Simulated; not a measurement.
# In$_{15}$Ga$_{8}$As$_{24}$: single-point calculation (part 2 of 2)

The same run, continued: In$_{15}$Ga$_{8}$As$_{24}$ (defect cell, 47 atoms in the cell); DFT PBE, scalar-relativistic, plane waves, PAW, spin-polarised; cutoff 420 eV, 1×1×1 k-mesh, Gaussian smearing of 0.05 eV, collinear spins. The structure derives from a Materials Project entry.

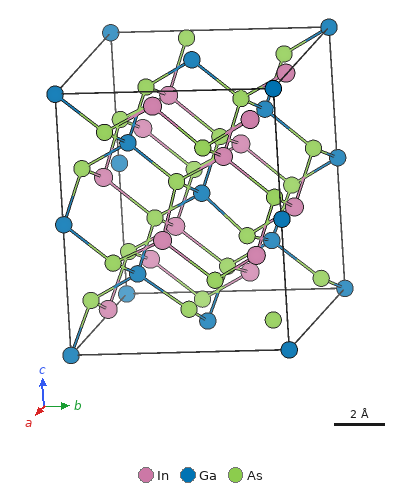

Figure 1. The input geometry (ball-and-stick view of the cell of the calculation, seen slightly off an axis). An atom can appear more than once, as a periodic image.

## Log, continued
```
--- Per-component energies (eV) ---
  E_band       = -8099.246318
  E_kinetic    = 7009.752844
  E_local      = -85660.717836  (includes V_loc(G=0)·N_el)
  E_nonlocal   = -7196.526695
  E_hartree    = 41921.021190
  E_xc         = -5663.438242
  E_vxc        = -3827.610396  (∫ρ·V_xc dr)
  E_paw        = -122274.997715  (= ΣΔE_a)
  E_vpaw       = -2266.179729  (= ΣTr[D̂ρ^β])
  E_aug_tail   = -0.000253  (compensation charges beyond the density's cutoff)
  E_ewald      = -58921.808673
  E_smearing   = -0.040177  (= −TS)
  E_closure    = -0.000000  (closes the sum)
  Σ components = -230786.755557   (vs F -230786.755557, Δ=0.00e0)
--- Forces (eV/Å), atoms counted from 1 ---
  atom   1  In    -0.00173910     0.00208235     0.00173581
  atom   2  In    -0.00270110    -0.00232032    -0.00195968
  atom   3  In    -0.00341125     0.00167592     0.00671930
  atom   4  In    -0.00216767     0.00153617     0.00474350
  atom   5  In    -0.00169387    -0.00218919     0.00244452
  atom   6  In    -0.00153830     0.00389680     0.00159795
  atom   7  In    -0.00477903     0.00137715     0.00606061
  atom   8  In    -0.00465188     0.00207258    -0.00308726
  atom   9  In    -0.00022908    -0.00224107    -0.00128736
  atom  10  In    -0.00080696    -0.00115292     0.00208763
  atom  11  In    -0.00376709     0.00268483    -0.00180891
  atom  12  In    -0.00449156    -0.00162473    -0.00064008
  atom  13  In    -0.00480659     0.00238930    -0.00171228
  atom  14  In    -0.00615669     0.00238476    -0.00382884
  atom  15  In    -0.00451654    -0.00428284     0.00019283
  atom  16  Ga    -0.00180772    -0.00198998     0.00210380
  atom  17  Ga    -0.00833205     0.00123723     0.00123603
  atom  18  Ga    -0.00146675     0.00268222    -0.00309664
  atom  19  Ga    -0.00462322    -0.00067485    -0.00012214
  atom  20  Ga    -0.00490598     0.00035326    -0.00214163
  atom  21  Ga    -0.00246172     0.00378406     0.00141097
  atom  22  Ga    -0.00624497     0.00118450     0.00188586
  atom  23  Ga    -0.00359155    -0.00176378    -0.00047190
  atom  24  As     0.00374182     0.00658183     0.00195518
  atom  25  As     0.00462217    -0.00165577     0.00534662
  atom  26  As     0.00571949     0.00018679     0.00161311
  atom  27  As     0.00387964     0.00057224    -0.00121678
  atom  28  As     0.00141499    -0.00460615     0.00147358
  atom  29  As     0.00198531     0.00097967    -0.00394069
  atom  30  As     0.00393634    -0.00001437    -0.00668887
  atom  31  As     0.00227774    -0.00245697     0.00333687
  atom  32  As     0.00101935     0.00282461    -0.00200855
  atom  33  As     0.00307617    -0.00049358     0.00028211
  atom  34  As     0.00486592    -0.00651201     0.00100333
  atom  35  As     0.00297773    -0.00025919    -0.00003722
  atom  36  As     0.00591243     0.00024822    -0.00080626
  atom  37  As     0.00386198    -0.00059375    -0.00129644
  atom  38  As     0.00399006     0.00013481    -0.00036212
  atom  39  As     0.00340417    -0.00205430    -0.00356278
  atom  40  As     0.00756419    -0.00243479    -0.00375064
  atom  41  As     0.00372070    -0.00491713    -0.00006371
  atom  42  As    -0.00100638    -0.00022896    -0.00250448
  atom  43  As     0.00210662     0.00630637     0.00699208
  atom  44  As     0.00140374    -0.00087132    -0.00368093
  atom  45  As     0.00202716    -0.00075331    -0.00277849
  atom  46  As     0.00911567     0.00117117    -0.00015122
  atom  47  As    -0.00072558    -0.00225606    -0.00121444
  max |Σ_I F_I| component: 1.31e-6 eV/Å
--- Band table (eV) ---
  k-point 0 ↑: bands = ["-28.3598", "-28.3535", "-28.3459", "-28.3395", "-28.3382", "-28.3371", "-28.3304", "-28.3267", "-28.3211", "-28.3197", ... 137 levels left out ..., "-7.7837", "-7.7731", "-7.7704", "-7.7690", "-7.7649", "-7.7580", "-7.7494", "-7.7431", "-7.7342", "-7.7313", "-7.7286", "-7.7088", "-7.7046", "-7.6280", "-7.6064", "-7.5725", "-7.5646", "-7.5627", "-7.5544", "-7.5436", "-7.5316", "-7.5214", "-7.5158", "-7.5095", "-7.4924", "-7.4833", "-7.4805", "-7.4686", "-7.4679",
      "-7.4589", "-7.4555", "-7.4508", "-7.4501", "-7.4420", "-7.4416", "-7.4345", "-7.4302", "-7.4263", "-7.4245", "-7.4216", "-7.4208", "-7.4146", "-7.4116", "-7.4099", "-7.4079", "-7.4063", "-7.4050", "-7.4003", "-7.3985", "-7.3972", "-7.3906", "-7.3894", "-7.3859", "-7.3776", "-7.3740", "-7.3701", "-7.3682", "-7.3662", "-7.3608", "-7.3583", "-7.3565", "-7.3530", "-7.3468", "-7.3421", "-7.3404", "-7.3378", "-7.3358", "-7.3287", "-7.3257",
      "-7.3231", "-7.3198", "-7.3179", "-7.3171", "-7.3159", "-7.3145", "-7.3124", "-7.3086", "-7.3061", "-7.2986", "-7.2944", "-7.2888", "-7.2870", "-7.2825", "-7.2819", "-7.2809", "-7.2759", "-7.2743", "-7.2707", "-4.8424", "-4.0609", "-4.0558", "-3.9828", "-3.9700", "-3.7181", "-3.7129", "-3.6735", "-3.6489", "-3.6154", "-3.5982", "-3.5748", "-3.5473", "-3.5127", "-3.4288", "-3.3444", "-3.2294", "-3.0786", "-3.0311", "-3.0103", "-2.9618",
      "-2.9090", "-2.8948", "-2.7299", "0.4345", "1.0406", "1.0732", "1.1153", "1.1208", "1.1681", "1.1871", "1.3783", "1.5118", "1.5783", "1.6370", "1.8407", "1.8715", "1.9210", "2.0024", "2.0733", "2.2132", "2.3039", "2.3679", "2.4849", "2.7821", "2.8443", "3.7773", "3.8101", "3.9762", "4.0256", "4.0482", "4.0880", "4.0977", "4.1234", "4.1546", "4.2396", "4.2480", "4.2975", "4.3889", "4.5445", "4.5732",
      "4.6511", "4.6636", "4.6783", "4.6955", "4.7092", "4.7247", "4.7351", "4.7802", "4.8194", "4.8249", "4.9192", "4.9286", "5.2458", "5.2662", "5.3648", "5.4142", "5.4689", "5.5350", "5.7054", "5.7204", "5.8675", "5.8850", "5.9352", "5.9544", "5.9933", "6.0293", "6.0443", "6.0754", "6.1552", "6.2794", "6.3691", "6.4048", "6.6649", "6.9053", "6.9466", "6.9774", "7.6366", "7.7038", "8.5241", "8.5739",
      "8.6082", "8.7204", "8.7624", "8.8308", "9.1243", "9.2052", "9.2223", "9.2533", "9.3185", "9.3903", "9.4039"]
  k-point 0 ↓: bands = ["-28.3598", "-28.3535", "-28.3459", "-28.3395", "-28.3382", "-28.3371", "-28.3304", "-28.3267", "-28.3211", "-28.3197", ... 137 levels left out ..., "-7.7837", "-7.7731", "-7.7704", "-7.7690", "-7.7649", "-7.7580", "-7.7494", "-7.7431", "-7.7342", "-7.7313", "-7.7286", "-7.7088", "-7.7046", "-7.6280", "-7.6064", "-7.5725", "-7.5646", "-7.5627", "-7.5544", "-7.5436", "-7.5316", "-7.5214", "-7.5158", "-7.5095", "-7.4924", "-7.4833", "-7.4805", "-7.4686", "-7.4679",
      "-7.4589", "-7.4555", "-7.4508", "-7.4501", "-7.4420", "-7.4416", "-7.4345", "-7.4302", "-7.4263", "-7.4245", "-7.4216", "-7.4208", "-7.4146", "-7.4116", "-7.4100", "-7.4079", "-7.4063", "-7.4050", "-7.4003", "-7.3985", "-7.3972", "-7.3906", "-7.3894", "-7.3859", "-7.3776", "-7.3740", "-7.3701", "-7.3682", "-7.3662", "-7.3608", "-7.3583", "-7.3565", "-7.3530", "-7.3468", "-7.3421", "-7.3404", "-7.3378", "-7.3358", "-7.3287", "-7.3257",
      "-7.3231", "-7.3198", "-7.3179", "-7.3171", "-7.3159", "-7.3145", "-7.3124", "-7.3086", "-7.3061", "-7.2986", "-7.2944", "-7.2888", "-7.2870", "-7.2825", "-7.2819", "-7.2809", "-7.2759", "-7.2743", "-7.2707", "-4.8424", "-4.0609", "-4.0558", "-3.9829", "-3.9700", "-3.7181", "-3.7129", "-3.6735", "-3.6489", "-3.6154", "-3.5982", "-3.5748", "-3.5473", "-3.5127", "-3.4288", "-3.3444", "-3.2294", "-3.0786", "-3.0311", "-3.0103", "-2.9618",
      "-2.9090", "-2.8948", "-2.7299", "0.4345", "1.0406", "1.0732", "1.1153", "1.1208", "1.1681", "1.1871", "1.3783", "1.5118", "1.5783", "1.6370", "1.8407", "1.8715", "1.9210", "2.0024", "2.0733", "2.2132", "2.3039", "2.3679", "2.4849", "2.7821", "2.8443", "3.7773", "3.8101", "3.9762", "4.0256", "4.0482", "4.0880", "4.0977", "4.1234", "4.1546", "4.2396", "4.2480", "4.2975", "4.3888", "4.5445", "4.5732",
      "4.6511", "4.6636", "4.6783", "4.6955", "4.7092", "4.7246", "4.7351", "4.7802", "4.8194", "4.8249", "4.9192", "4.9286", "5.2458", "5.2662", "5.3648", "5.4142", "5.4688", "5.5350", "5.7053", "5.7204", "5.8674", "5.8850", "5.9352", "5.9543", "5.9933", "6.0293", "6.0443", "6.0754", "6.1551", "6.2794", "6.3691", "6.4048", "6.6649", "6.9053", "6.9465", "6.9774", "7.6366", "7.7038", "8.5241", "8.5739",
      "8.6082", "8.7204", "8.7624", "8.8308", "9.1243", "9.2052", "9.2223", "9.2533", "9.3185", "9.3903", "9.4039"]
--- Löwdin populations: 47 sites ---
  site symbol       q [e]    m [muB]
     0     In     12.7435    -0.0000
     1     In     12.7445     0.0000
     2     In     12.7495    -0.0000
     3     In     12.7323     0.0000
     4     In     12.7396    -0.0000
     5     In     12.7441    -0.0000
     6     In     12.7534     0.0000
     7     In     12.7583    -0.0000
     8     In     12.7517    -0.0000
     9     In     12.7340    -0.0000
    10     In     12.7556    -0.0000
    11     In     12.7320    -0.0000
    12     In     12.7303    -0.0000
    13     In     12.7619    -0.0000
    14     In     12.7332    -0.0000
    15     Ga     12.9516     0.0000
    16     Ga     12.9552     0.0000
    17     Ga     12.9564    -0.0000
    18     Ga     12.9595     0.0000
    19     Ga     12.9618    -0.0000
    20     Ga     12.9406     0.0000
    21     Ga     12.9438     0.0000
    22     Ga     12.9463     0.0000
    23     As     15.2251    -0.0000
    24     As     15.1836    -0.0000
    25     As     15.1844    -0.0000
    26     As     15.2326    -0.0000
    27     As     15.2242    -0.0000
    28     As     15.2178    -0.0000
    29     As     15.2161    -0.0000
    30     As     15.2256    -0.0000
    31     As     15.1041    -0.0000
    32     As     15.0999    -0.0000
    33     As     15.0912    -0.0000
    34     As     15.1120    -0.0000
    35     As     15.1012    -0.0000
    36     As     15.0973    -0.0000
    37     As     15.0947    -0.0000
    38     As     15.1098    -0.0000
    39     As     15.1205    -0.0000
    40     As     15.0711    -0.0000
    41     As     15.1109    -0.0000
    42     As     15.0759    -0.0001
    43     As     15.1178    -0.0000
    44     As     15.0930    -0.0000
    45     As     15.1106    -0.0000
    46     As     15.1007    -0.0000
  spilling = 0.001367 (of n_electrons = 659.000000)
--- Band densities, each state counted as filled ---
  window                                       electrons  max residual (eV)  cut levels
  e_range: [-0.25, 0.25]             4.000000 + 4.000000             1.5e-6           0
  e_range: [-1.2, 0]               15.000000 + 15.000000             2.3e-6           0
  e_range: [0, 1.2]                  5.000000 + 5.000000             1.2e-6           0
  e_range: [-0.02, 0.11]             3.000000 + 3.000000             9.5e-7           0
  e_range: [-0.26, -0.2]             1.000000 + 1.000000             1.5e-6           0
  e_range: [0.71, 0.84]              2.000000 + 2.000000             1.2e-6           0
  e_range: [1.6, 1.96]               6.000000 + 6.000000             1.7e-6           0
```

Cost: the run behind this (47 atoms in its input, 3 SCF iterations) took 8.9 s of wall time on 8 threads of AMD EPYC 9R45 (Zen 5), with a peak memory of 4.3 GiB. The command was `dft run input.yaml --threads 8 --pin off --max-ram 16384MiB --backend cpu --events-out ev --progress --plain --runs-dir out`. The host was shared, so the time is rough. The program was a development build.
